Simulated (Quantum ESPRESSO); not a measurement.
## Electronic-structure run of CdTe (part 2 of 2)

Continued. System: CdTe (P6₃mc, 4 atoms in the cell). Method: Kohn-Sham DFT of a periodic cell, LDA, GBRV 1.5 LDA, no spin polarisation (Quantum ESPRESSO 7.5); cutoff 612.26 eV, 7×7×4 k-mesh, fermi-dirac of 0.05 eV. The structure derives from a Materials Project entry.

Geometry of the input (Å; fractional positions):
```
4.6333  0.0000  0.0000
-2.3166  4.0125  0.0000
0.0000  0.0000  7.6024
Te 0.6667  0.3333  0.8746
Te 0.3333  0.6667  0.3746
Cd 0.6667  0.3333  0.5004
Cd 0.3333  0.6667  0.0004
```

What the program printed, continued:
```
     negative rho (up, down):  4.219E-02 0.000E+00

     total energy              =    -282.21908523 Ry
     estimated scf accuracy    <          5.6E-09 Ry

     iteration #  9     ecut=    45.00 Ry     beta= 0.50
     Davidson diagonalization with overlap
     ethr =  1.56E-11,  avg # of iterations =  6.8

     negative rho (up, down):  4.219E-02 0.000E+00

     total energy              =    -282.21908524 Ry
     estimated scf accuracy    <          9.8E-10 Ry

     iteration # 10     ecut=    45.00 Ry     beta= 0.50
     Davidson diagonalization with overlap
     ethr =  2.73E-12,  avg # of iterations =  2.9

     negative rho (up, down):  4.219E-02 0.000E+00

     End of self-consistent calculation

          k = 0.0000 0.0000 0.0000 (  4855 PWs)   bands (ev):

    -6.6876  -6.3068  -3.7032  -3.6964  -3.6964  -3.6545  -3.6545  -3.4829
    -3.4829  -3.4495  -3.4495  -3.1589   0.0860   3.6602   3.6602   4.3464
     4.4214   4.4214   4.8466   5.8391   8.8470   8.8470   9.0485  10.0196
    10.0196  11.6945

          k = 0.0000 0.0000 0.1392 (  4867 PWs)   bands (ev):

    -6.6311  -6.3608  -3.6914  -3.6914  -3.6648  -3.6618  -3.6618  -3.4771
    -3.4771  -3.4534  -3.4534  -3.3030   0.5501   3.0797   3.7593   3.7593
     4.2949   4.2949   5.8843   5.9579   8.8225   8.9619   8.9619   9.7600
     9.7600  10.8493

          k = 0.0000 0.0000-0.2784 (  4902 PWs)   bands (ev):

    -6.4948  -6.4948  -3.6777  -3.6777  -3.6777  -3.6777  -3.5310  -3.5310
    -3.4644  -3.4644  -3.4644  -3.4644   1.6696   1.6696   4.0137   4.0137
     4.0137   4.0137   6.1995   6.1995   9.2982   9.2982   9.2982   9.2982
     9.4471   9.4471

          k = 0.0000 0.1507 0.0000 (  4862 PWs)   bands (ev):

    -6.6238  -6.2783  -3.6907  -3.6835  -3.6540  -3.6371  -3.6357  -3.4892
    -3.4825  -3.4589  -3.4466  -3.1219   0.1755   2.7939   3.1491   3.4196
     4.1922   4.2710   5.9425   6.6280   8.4853   9.1198   9.2610   9.8833
    10.5215  10.9655

          k = 0.0000 0.1507 0.1392 (  4883 PWs)   bands (ev):

    -6.5718  -6.3265  -3.6792  -3.6775  -3.6458  -3.6447  -3.6215  -3.4810
    -3.4767  -3.4663  -3.4513  -3.2550   0.5888   2.5766   2.9696   3.5276
     3.9194   4.1253   6.4381   6.7320   8.4399   9.0803   9.2857   9.4904
    10.2388  10.8608

          k = 0.0000 0.1507-0.2784 (  4878 PWs)   bands (ev):

    -6.4473  -6.4473  -3.6619  -3.6619  -3.6613  -3.6613  -3.5195  -3.5195
    -3.4635  -3.4635  -3.4380  -3.4380   1.5450   1.5450   3.3799   3.3799
     3.8083   3.8083   6.8811   6.8811   8.6046   8.6046   9.7132   9.7132
     9.8225   9.8225

          k = 0.0000 0.3014 0.0000 (  4852 PWs)   bands (ev):

    -6.4719  -6.2212  -3.6652  -3.6587  -3.5988  -3.5984  -3.5274  -3.4977
    -3.4748  -3.4547  -3.4398  -3.0329   0.2960   1.6785   1.9522   2.9773
     3.7214   3.9441   6.6431   6.9290   8.6906   9.1327   9.4739  10.6411
    10.9682  11.1233

          k = 0.0000 0.3014 0.1392 (  4863 PWs)   bands (ev):

    -6.4323  -6.2544  -3.6576  -3.6499  -3.6097  -3.6074  -3.5215  -3.4951
    -3.4702  -3.4455  -3.4274  -3.1367   0.4887   1.4592   2.1856   3.0974
     3.6417   3.7742   6.5089   7.0807   8.5297   8.9726   9.7874  10.2626
    10.8753  11.3339

          k = 0.0000 0.3014-0.2784 (  4884 PWs)   bands (ev):

    -6.3402  -6.3402  -3.6349  -3.6349  -3.6286  -3.6286  -3.5072  -3.5072
    -3.4584  -3.4584  -3.3156  -3.3156   0.9369   0.9369   2.9651   2.9651
     3.4119   3.4119   6.9035   6.9035   8.4821   8.4821  10.3724  10.3724
    10.5329  10.5329

          k = 0.0000 0.4522 0.0000 (  4860 PWs)   bands (ev):

    -6.3332  -6.1915  -3.6483  -3.6440  -3.5700  -3.5619  -3.5254  -3.4960
    -3.4606  -3.4327  -3.2449  -2.9977   0.1636   0.8305   1.7652   2.6802
     3.1580   3.7025   6.7318   6.8674   8.4413   9.5058   9.5871  10.6065
    11.4844  12.5826

          k = 0.0000 0.4522 0.1392 (  4862 PWs)   bands (ev):

    -6.3088  -6.2083  -3.6446  -3.6325  -3.5863  -3.5797  -3.5173  -3.4917
    -3.4579  -3.4387  -3.2187  -3.0455   0.1357   0.6042   2.1935   2.8065
     3.3288   3.5214   6.4092   6.8303   8.4992   8.8030   9.9130  10.3651
    11.8220  12.2515

          k = 0.0000 0.4522-0.2784 (  4850 PWs)   bands (ev):

    -6.2548  -6.2548  -3.6245  -3.6245  -3.6052  -3.6052  -3.4995  -3.4995
    -3.4499  -3.4499  -3.1430  -3.1430   0.2660   0.2660   3.0176   3.0176
     3.1379   3.1379   6.5406   6.5406   8.1808   8.1808  10.9541  10.9541
    11.2839  11.2839

          k = 0.1305 0.2261 0.0000 (  4865 PWs)   bands (ev):

    -6.5157  -6.2358  -3.6698  -3.6668  -3.6122  -3.6114  -3.5532  -3.4948
    -3.4847  -3.4678  -3.4391  -3.0566   0.2893   2.1142   2.1303   2.9537
     3.8725   3.8978   6.6903   7.3638   8.3790   8.9811   9.6232   9.7843
    10.8442  11.2671

          k = 0.1305 0.2261 0.1392 (  4872 PWs)   bands (ev):

    -6.4722  -6.2735  -3.6614  -3.6587  -3.6191  -3.6186  -3.5399  -3.4886
    -3.4732  -3.4688  -3.4394  -3.1708   0.5663   1.7976   2.3817   3.0354
     3.7017   3.7651   6.7827   7.4238   8.4837   8.9246   9.3355   9.6801
    10.8123  11.0352

          k = 0.1305 0.2261-0.2784 (  4860 PWs)   bands (ev):

    -6.3700  -6.3700  -3.6441  -3.6441  -3.6336  -3.6336  -3.5103  -3.5103
    -3.4619  -3.4619  -3.3574  -3.3574   1.1685   1.1685   3.0543   3.0543
     3.3569   3.3569   7.3282   7.3282   8.4403   8.4403   9.6375   9.6375
    10.4960  10.4960

          k = 0.1305 0.3768 0.0000 (  4871 PWs)   bands (ev):

    -6.3673  -6.1959  -3.6532  -3.6426  -3.5808  -3.5768  -3.5077  -3.4886
    -3.4704  -3.4475  -3.3248  -2.9805   0.2745   1.1360   1.8309   2.3808
     3.3675   3.4150   7.2448   7.5439   8.3717   9.2311   9.5037  10.8326
    10.9726  11.3397

          k = 0.1305 0.3768 0.1392 (  4859 PWs)   bands (ev):

    -6.3387  -6.2171  -3.6415  -3.6392  -3.5935  -3.5870  -3.5059  -3.4938
    -3.4652  -3.4515  -3.2900  -3.0513   0.3077   0.9024   2.1969   2.5328
     3.2046   3.5027   6.8628   7.5621   8.6239   8.8917   9.5436  10.2386
    10.9883  11.5295

          k = 0.1305 0.3768-0.2784 (  4860 PWs)   bands (ev):

    -6.2742  -6.2742  -3.6241  -3.6241  -3.6102  -3.6102  -3.5015  -3.5015
    -3.4582  -3.4582  -3.1881  -3.1881   0.5205   0.5205   2.7560   2.7560
     3.1444   3.1444   7.0692   7.0692   8.6041   8.6041  10.0838  10.0838
    10.8035  10.8035

          k = 0.1305 0.5275 0.0000 (  4858 PWs)   bands (ev):

    -6.2874  -6.1923  -3.6495  -3.6310  -3.5676  -3.5595  -3.5156  -3.4912
    -3.4651  -3.4395  -3.1449  -3.0016   0.2121   0.6772   1.8206   2.3327
     2.9592   3.2368   7.4334   7.4441   8.1059   9.6058   9.7284  10.8299
    11.3811  12.4138

          k = 0.1305 0.5275 0.1392 (  4862 PWs)   bands (ev):

    -6.2697  -6.2022  -3.6362  -3.6296  -3.5846  -3.5747  -3.5090  -3.4881
    -3.4627  -3.4461  -3.1273  -3.0259   0.1420   0.4684   2.1008   2.6071
     2.9956   3.2521   6.8964   7.4107   8.6691   8.7707   9.3279  11.0734
    11.4883  12.0600

          k = 0.1305 0.5275-0.2784 (  4854 PWs)   bands (ev):

    -6.2320  -6.2320  -3.6169  -3.6169  -3.6031  -3.6031  -3.4953  -3.4953
    -3.4561  -3.4561  -3.0801  -3.0801   0.1914   0.1914   2.5552   2.5552
     3.2199   3.2199   6.8542   6.8542   8.5234   8.5234  10.1267  10.1267
    11.7041  11.7041

          k = 0.2611 0.4522 0.0000 (  4875 PWs)   bands (ev):

    -6.2633  -6.1973  -3.6556  -3.6081  -3.5776  -3.5643  -3.4926  -3.4897
    -3.4746  -3.4514  -3.1222  -2.9764   0.3449   0.6710   1.6543   2.2403
     2.8441   2.8634   7.7829   8.0147   8.3405   9.8806  10.2981  10.5410
    10.9260  11.6094

          k = 0.2611 0.4522 0.1392 (  4844 PWs)   bands (ev):

    -6.2498  -6.2030  -3.6402  -3.6122  -3.5903  -3.5741  -3.4909  -3.4894
    -3.4710  -3.4598  -3.1020  -2.9989   0.2539   0.4828   1.7921   2.5997
     2.6668   3.1615   7.4322   7.8534   8.3180   9.6061   9.6967  10.4840
    11.2534  11.4468

          k = 0.2611 0.4522-0.2784 (  4840 PWs)   bands (ev):

    -6.2224  -6.2224  -3.6109  -3.6109  -3.6027  -3.6027  -3.4895  -3.4895
    -3.4678  -3.4678  -3.0518  -3.0518   0.2537   0.2537   2.1661   2.1661
     3.2664   3.2664   7.1260   7.1260   9.2522   9.2522   9.7701   9.7701
    11.0407  11.0407

     the Fermi energy is     4.6614 ev

!    total energy              =    -282.21908524 Ry
     estimated scf accuracy    <          4.3E-10 Ry
     smearing contrib. (-TS)   =      -0.00001025 Ry
     internal energy E=F+TS    =    -282.21907499 Ry

     The total energy is F=E-TS. E is the sum of the following terms:
     one-electron contribution =     -96.55703871 Ry
     hartree contribution      =      72.56519644 Ry
     xc contribution           =    -106.69503483 Ry
     ewald contribution        =    -151.53219789 Ry

     convergence has been achieved in  10 iterations

     negative rho (up, down):  4.219E-02 0.000E+00

     Forces acting on atoms (cartesian axes, Ry/au):

     atom    1 type  1   force =    -0.00000000   -0.00000000    0.00028508
     atom    2 type  1   force =    -0.00000000   -0.00000000    0.00028508
     atom    3 type  2   force =     0.00000000    0.00000000   -0.00028508
     atom    4 type  2   force =     0.00000000    0.00000000   -0.00028508

     Total force =     0.000570     Total SCF correction =     0.000000

     Computing stress (Cartesian axis) and pressure

     negative rho (up, down):  4.219E-02 0.000E+00
          total   stress  (Ry/bohr**3)                   (kbar)     P=      -25.33
  -0.00017171   0.00000000   0.00000000          -25.26        0.00        0.00
   0.00000000  -0.00017171   0.00000000            0.00      -25.26        0.00
   0.00000000   0.00000000  -0.00017324            0.00        0.00      -25.49

=------------------------------------------------------------------------------=
   JOB DONE.
=------------------------------------------------------------------------------=
```

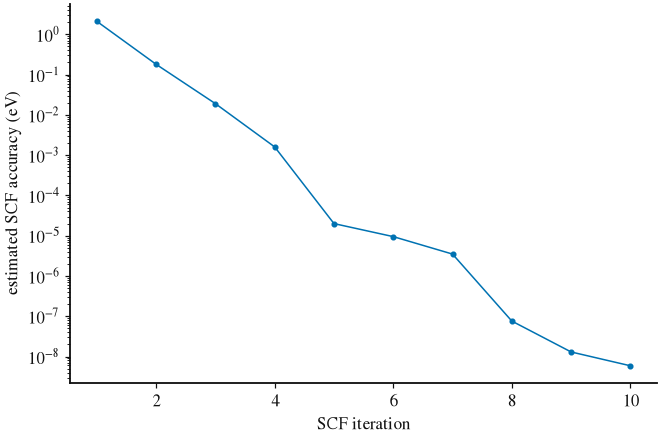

**Figure 1.** Convergence of the self-consistent field: estimated SCF accuracy against the iteration. The field takes 10 iterations in all.

Summary:

```json
{"quantity": "outcome", "value": "converged"}
{"quantity": "space group (tolerance 0.01 Å)", "value": "P6₃mc (186)"}
{"quantity": "electrons treated", "value": "36"}
{"quantity": "free energy", "value": "−3839.7863 eV"}
{"quantity": "Fermi energy of the self-consistent step", "value": "4.661 eV"}
{"quantity": "gap on the k-point mesh", "value": "0.43 eV"}
{"quantity": "gap on the band path", "value": "0.43 eV"}
{"quantity": "pressure", "value": "−2.53 GPa"}
{"quantity": "largest force (length of the vector)", "value": "0.007 eV/Å"}
{"quantity": "wall time", "value": "2.2 min (CPU time 4.3 min)"}
{"quantity": "peak memory", "value": "0.58 GiB"}
```

Notes:

Further notes kept with the run: eigenvalues not converged. Notes on the run: negative rho.

Hardware: 2 MPI ranks of Intel Xeon 6975P-C (Granite Rapids). The host was shared with other jobs.
